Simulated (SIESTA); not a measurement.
# DySb: 7 runs along one coordinate

System: DySb (2 atoms in the cell).
Method: Kohn-Sham DFT of a periodic cell, PBE, PseudoDojo 0.4 standard with PseudoDojo 3+ lanthanides (4f in the core), converted to PSML, spin-polarised (SIESTA 5.4.2).

The 7 runs differ only in the geometry, by an even scaling of the cell at fixed fractional positions. The structure derives from an entry of the Crystallography Open Database.

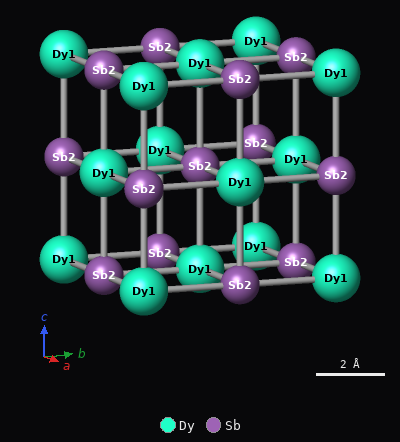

Figure 1. The structure of run 4 (ball-and-stick view of the cell 4 times as large as that of the calculation, set on its symmetry axes, seen slightly off an axis; atoms are numbered from 1 in the order of the input).

**Input of run 4**
```
SystemName                      DySb
SystemLabel                     DySb
NumberOfSpecies                 2
NumberOfAtoms                   2
%block ChemicalSpeciesLabel
  1  66 Dy
  2  51 Sb
%endblock ChemicalSpeciesLabel

LatticeConstant                 1.0 Ang
%block LatticeVectors
     0.0000000000     3.0765000000     3.0765000000
     3.0765000000     0.0000000000     3.0765000000
     3.0765000000     3.0765000000     0.0000000000
%endblock LatticeVectors
AtomicCoordinatesFormat         Ang
%block AtomicCoordinatesAndAtomicSpecies
     0.0000000000     0.0000000000     0.0000000000  1
     3.0765000000     3.0765000000     3.0765000000  2
%endblock AtomicCoordinatesAndAtomicSpecies

%block kgrid.MonkhorstPack
    8   0   0  0.0
    0   8   0  0.0
    0   0   8  0.0
%endblock kgrid.MonkhorstPack
XC.Functional                   GGA
XC.Authors                      PBE
PAO.BasisSize                   DZP
PAO.EnergyShift                 0.002 Ry
Mesh.Cutoff                     800 Ry
Spin                            polarized
%block DM.InitSpin
    1   5.000
    2   0.000
%endblock DM.InitSpin
OccupationFunction              FD
ElectronicTemperature           0.05 eV
MaxSCFIterations                200
SCF.MustConverge                false
SCF.Mixer.Method                Pulay
SCF.Mixer.Weight                0.1
SCF.Mixer.History               10
SCF.DM.Tolerance                5.0e-05
SCF.H.Tolerance                 1.0e-03 eV
WriteForces                     true
Charge.Mulliken                 end
Charge.Hirshfeld                end
Charge.Voronoi                  end
SaveRho                         true
SaveElectrostaticPotential      true
%block SyntheticAtoms
  1
  6 6 5 5
  2.0 0.0 1.0 0.0
%endblock SyntheticAtoms
```

Command:
```bash
siesta DySb.fdf > DySb.out 2>&1
```

Run 5 has the same physical settings and fractional positions; its lattice vectors (Å) are:
```
   0.000000    3.096875    3.096875
   3.096875    0.000000    3.096875
   3.096875    3.096875    0.000000
```

**Results, with one run withheld**

| run | volume per atom (Å³) | free energy per atom, from the lowest run given (meV) | pressure (GPa) |
| --- | --- | --- | --- |
| 1 | 27.372 | 38.68 | 6.10 |
| 2 | 27.954 | 19.79 | 4.35 |
| 3 | 28.536 | 7.20 | 2.74 |
| 4 | 29.119 | 0.00 | 1.27 |
| 5 | 29.701 | ? | ? |
| 6 | 30.283 | 0.15 | −1.21 |
| 7 | 30.866 | 6.50 | −2.27 |

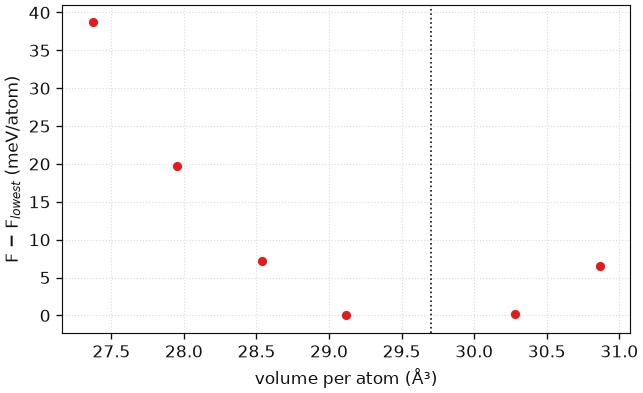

Figure 2. Free energy per atom of the runs given; the dotted line marks run 5.

Fit the runs given and predict run 5.

A cubic polynomial in V^(−2/3) (the Birch–Murnaghan form), fitted to the 6 runs given, misses them by at most 0.04 meV per atom. With x = V^(−2/3) − 0.10599 Å⁻², it reads F = 1.2391 + 4055 x + 1.2169e+06 x² + 2.5494e+06 x³ (meV per atom). At run 5 it gives −2.15 meV per atom, and the run itself gives −2.18. The slope of the fit gives a pressure −dF/dV of −0.04 GPa there, and the run prints −0.04 GPa. The fit has its minimum at 29.681 Å³ per atom, where V d²F/dV² gives 62.9 GPa: the bulk modulus at this level, since symmetry fixes the shape and the positions.

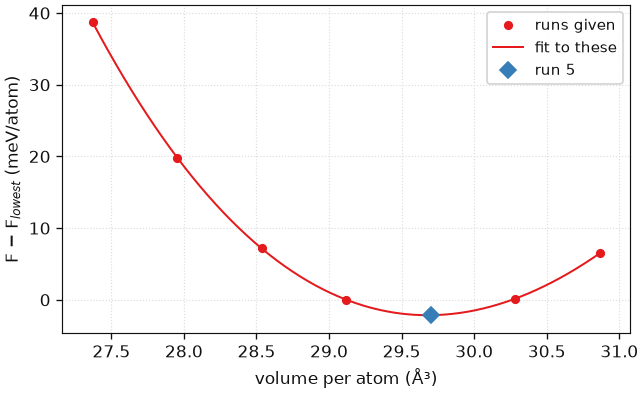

Figure 3. The fit and the withheld run.

**Some lines of the output (run 5)**
```
[...]
outcell: Cell volume (Ang**3)        :     59.4020
stepf: Fermi-Dirac step function
siesta: Etot    =     -3657.245591
siesta: FreeEng =     -3657.246998
        iscf     Eharris(eV)        E_KS(eV)     FreeEng(eV)     dDmax    Ef(eV) dHmax(eV)
siesta: E_KS(eV) =            -3657.9261
siesta: E_KS - E_eggbox =     -3657.9261
siesta: Etot    =     -3657.926111
siesta: FreeEng =     -3657.928666
siesta:         Fermi =      -4.693483
siesta: Cell volume =         59.401981 Ang**3
    Orbital volume contribution        =           3.512790 eV
```

Notes: Points of doubt noted for this run: mulliken charges of long orbitals; trivalent lanthanide file without f moment. With a small basis of atomic orbitals these values can differ much from converged plane-wave results.

Time and hardware: 7 timed runs behind this (PBE single point; inputs of 2 atoms) needed 2.4 to 2.7 min of wall time each (median 2.4 min), on one thread of Intel Xeon Platinum 8488C (Sapphire Rapids). Launch command of the longest: `siesta < DySb.fdf > DySb.out 2>&1`. The hosts were shared, so the times are rough.
